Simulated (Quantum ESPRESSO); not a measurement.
# A series of single points on Zn

System: Zn (Fm-3m, 1 atom in the cell).
Method: Kohn-Sham DFT of a periodic cell, PBE, SSSP 1.3 efficiency PBE, no spin polarisation (Quantum ESPRESSO 7.5).

The 7 runs differ only in the geometry, by an even scaling of the cell at fixed fractional positions. The structure derives from a Materials Project entry.

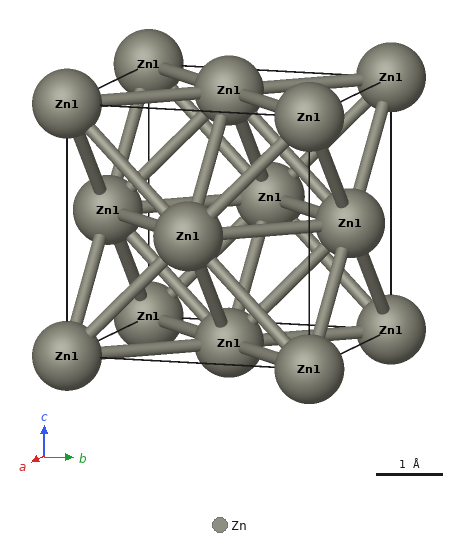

Figure 1. The structure of run 4 (ball-and-stick view of the cell 4 times as large as that of the calculation, set on its symmetry axes, seen slightly off an axis; atoms are numbered from 1 in the order of the input).

### Input of run 4
```
&CONTROL
  calculation = 'scf'
  prefix = 'pwscf'
  outdir = './tmp'
  pseudo_dir = './pseudo'
  tprnfor = .true.
  tstress = .true.
  disk_io = 'nowf'
/
&SYSTEM
  ibrav = 0
  nat = 1
  ntyp = 1
  ecutwfc = 55
  ecutrho = 440
  nbnd = 16
  occupations = 'smearing'
  smearing = 'fd'
  degauss = 0.00367493
/
&ELECTRONS
  conv_thr = 2d-10
  electron_maxstep = 120
  mixing_beta = 0.5
/
ATOMIC_SPECIES
Zn    65.3800 Zn_pbe_v1.uspp.F.UPF
CELL_PARAMETERS angstrom
   0.0000000000    1.9647760000    1.9647760000
   1.9647760000    0.0000000000    1.9647760000
   1.9647760000    1.9647760000    0.0000000000
ATOMIC_POSITIONS crystal
Zn     0.0000000000    0.0000000000    0.0000000000
K_POINTS automatic
12 12 12 0 0 0
```

Command:
```bash
OMP_NUM_THREADS=1 pw.x -in pw.in > pw.out
```

Lattice vectors (Å) and fractional positions of run 4:
```
   0.000000    1.964776    1.964776
   1.964776    0.000000    1.964776
   1.964776    1.964776    0.000000
Zn  0.000000  0.000000  0.000000
```

Run 3 differs from it as follows:
```diff
-   0.0000000000    1.9647760000    1.9647760000
-   1.9647760000    0.0000000000    1.9647760000
-   1.9647760000    1.9647760000    0.0000000000
+   0.0000000000    1.9515891866    1.9515891866
+   1.9515891866    0.0000000000    1.9515891866
+   1.9515891866    1.9515891866    0.0000000000
```

### Results, with one run withheld

```csv
run,volume per atom (Å³),"free energy per atom, from the lowest run given (meV)",pressure (GPa)
1,14.259,12.89,4.63
2,14.563,5.43,2.78
3,14.866,?,?
4,15.169,0.00,−0.28
5,15.473,1.31,−1.55
6,15.776,4.85,−2.66
7,16.080,10.38,−3.63
```

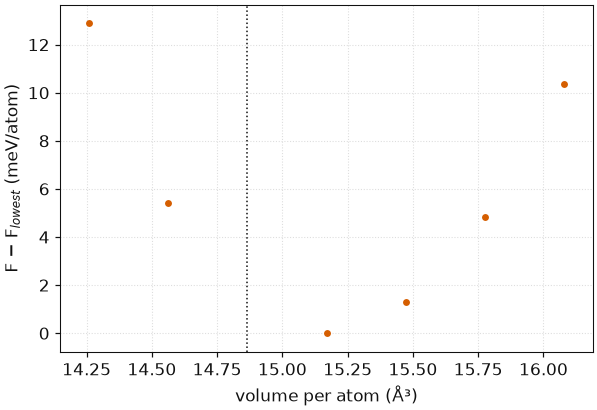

Figure 2. Free energy per atom of the runs given; the dotted line marks run 3.

Estimate the energy of run 3 from the others.

A cubic polynomial in V^(−2/3) (the Birch–Murnaghan form), fitted to the 6 runs given, misses them by at most 0.01 meV per atom. With x = V^(−2/3) − 0.16299 Å⁻², it reads F = 0.026445 − 139.32 x + 2.6908e+05 x² + 1.1135e+06 x³ (meV per atom). At run 3 it gives 1.27 meV per atom, and the run itself gives 1.28. The slope of the fit gives a pressure −dF/dV of 1.40 GPa there, and the run prints 1.15 GPa. The two needn't agree exactly: the fit is approximate, and the printed stress carries an error of its own. The fit has its minimum at 15.161 Å³ per atom, where V d²F/dV² gives 67.6 GPa: the bulk modulus at this level, since symmetry fixes the shape and the positions.

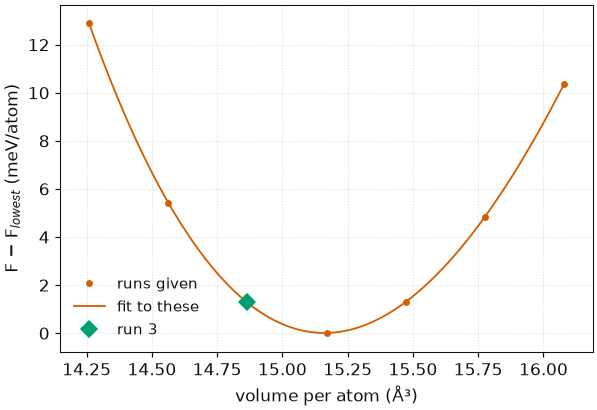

Figure 3. The fit and the withheld run.

### Some lines of the output (run 3)
```
[...]
     unit-cell volume          =     100.3210 (a.u.)^3
     number of k points=    72  Fermi-Dirac smearing, width (Ry)=  0.0037
     total energy              =    -461.54060694 Ry
     total energy              =    -461.54949758 Ry
     total energy              =    -461.55236558 Ry
     total energy              =    -461.55238148 Ry
     total energy              =    -461.55238789 Ry
     total energy              =    -461.55238897 Ry
     total energy              =    -461.55238900 Ry
     the Fermi energy is    13.8339 ev
!    total energy              =    -461.55238900 Ry
     The total energy is F=E-TS. E is the sum of the following terms:
     Computing stress (Cartesian axis) and pressure
          total   stress  (Ry/bohr**3)                   (kbar)     P=       11.52
```

Time and hardware: 7 timed runs behind this (PBE single point) took 13 to 14 s of wall time each (median 13 s), on one thread of Intel Xeon Platinum 8259CL (Skylake/Cascade Lake). The hosts were shared with other jobs.
